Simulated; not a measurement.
## Na: single-point calculation

System: Na (P6₃/mmc, 2 atoms in the cell).
Method: DFT r2SCAN, scalar-relativistic, plane waves, PAW, no spin polarisation.

The structure derives from an entry of the Crystallography Open Database. It belongs to a series of runs on one base structure; here: strain -0.050 along x and y, +0.025 along z, atoms carried along. Figures and captions count atoms from 1; the log counts them from 0 in places.

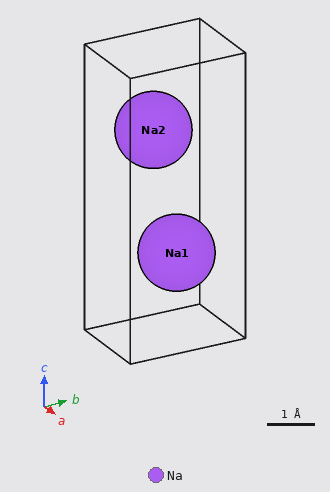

Fig. 1: The structure (spheres-only view of the cell of the calculation, seen slightly off an axis; atoms are numbered from 1 in the order of the input). An atom can appear more than once, as a periodic image.

Summary:

| quantity | value |
| --- | --- |
| outcome | converged |
| space group (tolerance 0.01 Å) | P6₃/mmc (194) |
| electrons treated | 18 |
| free energy | −2977.2105 eV |
| Fermi energy | 2.012 eV |
| gap on the k-point mesh | none (metallic) |
| pressure | 0.69 GPa |
| largest force (length of the vector) | under 0.001 eV/Å |
| hardware | 1 thread of Arm Neoverse V1, 24 GiB of memory available, shared host |
| wall time | 13 s |
| peak memory | 0.5 GiB |

The input:
```yaml
crystal:
  lattice:
    - [3.5786509477, 0.0, 0.0]
    - [-1.7893254739, 3.099202632, 0.0]
    - [0.0, 0.0, 6.30785]
  atoms:
    - { symbol: Na, position: [0.3333333333, 0.6666666667, 0.25] }
    - { symbol: Na, position: [0.6666666667, 0.3333333333, 0.75] }
basis:
  ecutwfc: 500
kpoints:
  mp_grid: { grid: [12, 12, 8] }
hamiltonian:
  xc: r2scan
scf:
  occupations: { method: gaussian, width: 0.15 }
output:
  forces: true
  stress: true
  eigenvalues: true
  write_density: true
  write_potential: true
  elf: true
  volumetric_format: npy
```

Command:
```bash
dft run input.yaml --threads 1 --pin off --max-ram 2560MiB --backend cpu --events-out ev --progress --plain --runs-dir out
```

What the program printed:
```
Engine: dft, aarch64-unknown-linux-gnu
Pseudopotentials: kind: paw
Pseudopotential: Na, paw, valence charge 9, recommended cutoff 500 eV (meta_gga), Na.paw
Functional definition: r2SCAN
  parameter k0 = 0.174
  parameter k1 = 0.065
  parameter a1 = 4.9479
  exchange = r2scan_x(k0 = k0, k1 = k1, a1 = a1)
  correlation = r2scan_c
Crystal: 2 atoms, lattice volume = 69.960 Å³
Basis set: ecut = 500 eV, 1799 PW (Γ), exchange–correlation on 108×108×192 points (64 copies of the dense FFT grid, shifted against one another)
Bands: 13, of which v1, the nominal top of the filled ones, is band 9 counted from 1 (8 counted from 0)
Symmetry: 24 space group operations
Space group: P63/mmc (ITA 194), of the structure as read, at distance tolerance 4.1e-5 Å
k-points: 95 of 1152
Non-local potential: Na, projectors of the file, l = 0: 3, l = 1: 2, l = 2: 1
PAW form: soft (Blöchl's): semilocal exchange-correlation on the pseudo side does not see the compensation charge
PAW frozen core: Na, regenerated for the run's functional (the file was generated under x = pbe(κ = 0.804, μ = 0.2195149727645171), c = pbe(β = 0.06672455060314922))
PAW one-centre angular grid: Na, 302 points (default); XC on 339 of its mesh's 2595 points in the sphere
Initial density: superposition of atomic densities (neutral atoms: chi_scale 0, normalization atom), corrected by the library's trained network
Initial wavefunctions: pseudopotential atomic-orbital guess
Functional: x = r2scan, c = r2scan; τ floored in thin density (d = 2e-4 eV/Å³)
SCF iter   1: F=—  HF=-2977.218273 eV  |F-HF|=—  |Δ(HF+E_count)|=         —  Δρ=7.41e-3  dr2=1.72e-2  dr2_τ=2.55e-4  ethr=1.77e-3  ⟨swp⟩=4.2  Hψ=6081  notcnv=0
preconditioner: auto → Kerker (q_TF=auto, 2.176 Å⁻¹)  [metal: Δε(μ)=0.060 eV  Ē_g=5.417 eV  σ=0.150 eV  W_gap=0.22  n_scr=10 (ndim 8)  ℏωp=6.3 eV  f_vac=0.000  D(μ)=0.80/eV (n_scr^D=2)]
SCF iter   2: F=—  HF=-2977.209935 eV  |F-HF|=—  |Δ(HF+E_count)|=   8.34e-3  Δρ=2.50e-3  dr2=2.35e-3  dr2_τ=6.12e-4  ethr=9.58e-5  ⟨swp⟩=2.0  Hψ=2756  notcnv=0
SCF iter   3: F=—  HF=-2977.210294 eV  |F-HF|=—  |Δ(HF+E_count)|=   3.59e-4  Δρ=6.60e-4  dr2=2.17e-4  dr2_τ=3.48e-5  ethr=1.30e-5  ⟨swp⟩=2.0  Hψ=2078  notcnv=0
SCF iter   4: F=—  HF=-2977.210538 eV  |F-HF|=—  |Δ(HF+E_count)|=   2.43e-4  Δρ=1.02e-4  dr2=1.23e-5  dr2_τ=5.43e-7  ethr=1.21e-6  ⟨swp⟩=1.7  Hψ=1332  notcnv=0
SCF iter   5: F=—  HF=-2977.210543 eV  |F-HF|=—  |Δ(HF+E_count)|=   5.54e-6  Δρ=2.76e-5  dr2=1.04e-6  dr2_τ=5.92e-8  ethr=6.81e-8  ⟨swp⟩=1.6  Hψ=1291  notcnv=0
SCF iter   6: F=-2977.210543 eV  HF=-2977.210543 eV  |F-HF|=3.42e-8  |Δ(HF+E_count)|=   8.78e-8  Δρ=6.71e-6  dr2=2.22e-8  dr2_τ=2.49e-9  ethr=5.56e-10  ⟨swp⟩=9.4  Hψ=8799  notcnv=0
SCF 1 converged in 6 iterations: F = -2977.210543 eV  dr2 = 2.22e-8
  greatest PAW one-centre occupation: 1.000 electrons in one spin orbital (limit 2), on the Na atom at site 1 (counted from 0), in its partial waves of l = 0
SCF converged after 6 iterations
Free energy (F): -2977.210543 eV
Harris-Foulkes:  -2977.210543 eV  (|F-HF|=3.42e-8)
Internal energy: -2977.201441 eV  (E = F + TS)
E sigma→0 (E₀):  -2977.205992 eV
Entropy (-TS):   -0.009102 eV (-4.551 meV/atom)
Fermi energy:    2.012373 eV
--- Per-component energies (eV) ---
  E_band       = -499.142346
  E_kinetic    = 240.574885
  E_local      = -2858.993211  (includes V_loc(G=0)·N_el)
  E_nonlocal   = 231.909937
  E_hartree    = 1045.672462
  E_xc         = -71.677756
  E_vxc        = -107.793867  (∫ρ·V_xc dr)
  E_paw        = -535.484939  (= ΣΔE_a)
  E_vpaw       = -105.831666  (= ΣTr[D̂ρ^β])
  E_aug_tail   = -0.000001  (compensation charges beyond the density's cutoff)
  E_vtau       = 9.646706  (kinetic-family band-sum trace: ∫τ·v_τ [+ j·A + Jᵃ·Aᵃ] dr)
  E_ewald      = -1029.150283
  E_core_change = -0.052535  (= ΣΔE_core)
  E_smearing   = -0.009102  (= −TS)
  E_closure    = -0.000000  (closes the sum)
  Σ components = -2977.210543   (vs F -2977.210543, Δ=0.00e0)
--- Forces (eV/Å), atoms counted from 1 ---
  atom   1  Na    -0.00000000    -0.00000000     0.00000000
  atom   2  Na     0.00000000     0.00000000     0.00000000
  max |Σ_I F_I| component: 1.45e-19 eV/Å
--- Stress (GPa, compression-positive) ---
        1.143364      -0.000000       0.000000
       -0.000000       1.143364       0.000000
        0.000000       0.000000      -0.209370
  P = ⅓ Tr σ = 0.6925 GPa (6.925 kbar)
--- Band table (eV; the first three rows and the last of 95) ---
  k-point 0: bands = ["-53.4639", "-53.4623", "-23.8896", "-23.8596", "-23.8596", "-23.8558", "-23.8558", "-23.8536", "-1.6123", "2.1473", "2.7831", "13.0187", "13.8258"]
  k-point 1: bands = ["-53.4639", "-53.4624", "-23.8882", "-23.8595", "-23.8595", "-23.8560", "-23.8560", "-23.8549", "-1.5470", "1.4820", "3.5608", "11.9055", "13.8691"]
  k-point 2: bands = ["-53.4637", "-53.4625", "-23.8843", "-23.8591", "-23.8591", "-23.8589", "-23.8564", "-23.8564", "-1.3514", "0.6884", "4.6919", "10.3184", "13.9932"]
  k-point 94: bands = ["-53.4606", "-53.4606", "-23.8910", "-23.8910", "-23.8876", "-23.8876", "-23.8612", "-23.8612", "4.4311", "4.4311", "4.5230", "4.5230", "5.9497"]
```

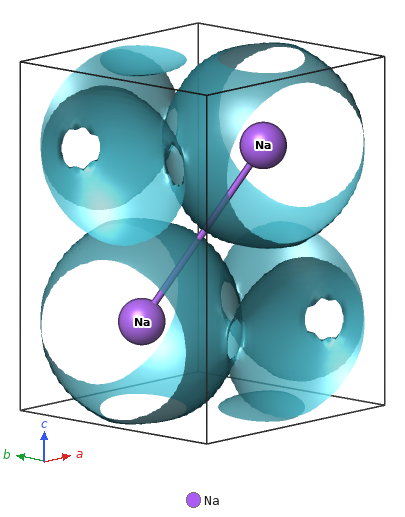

Fig. 2: Isosurface of the electron localisation function at 0.45 (cyan), seen at an oblique angle. Core shells and regions of very low density are left out. Sticks mark near contacts. The outline is the cell set on symmetry axes. Along the contacts the grid gives the following. Na–Na (3.58 Å): the ELF is about 0.45 at the midpoint (nearly free electrons, as in a simple metal). Na–Na (3.77 Å): the ELF is about 0.50 at the midpoint, which marks nearly free electrons, as in a simple metal. The plotted fields are those of the smooth pseudo-waves, so they aren't physical inside the PAW spheres.

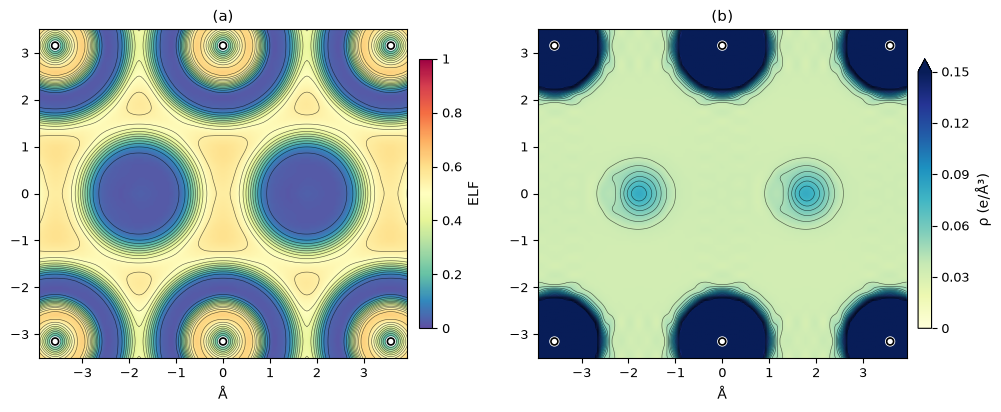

Fig. 3: (a) electron localisation function; (b) valence electron density on the (100) plane of the conventional cell. Circles mark the nuclei in the plane (Na). Na–Na (3.58 Å): the density is about 0.03 e/Å³ at the midpoint; the ELF is about 0.45 at the midpoint, which marks nearly free electrons, as in a simple metal. Away from the nuclei the density in this plane falls to 0.03 e/Å³ at its lowest. The strong features right at Na lie inside the PAW spheres (semicore, d or f shells) and say nothing about bonding.

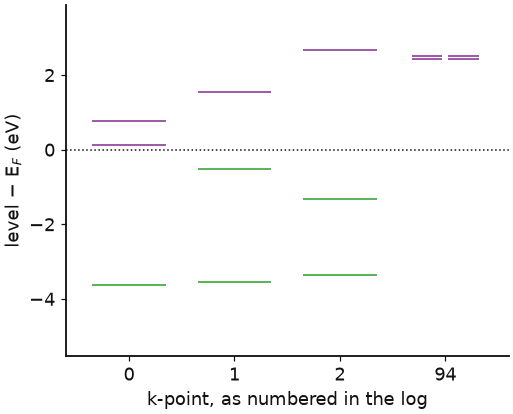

Fig. 4: Kohn–Sham levels near the Fermi level (dotted) at the few k-points that the log prints; levels within 0.02 eV of each other stand side by side. The system is metallic on the full mesh.
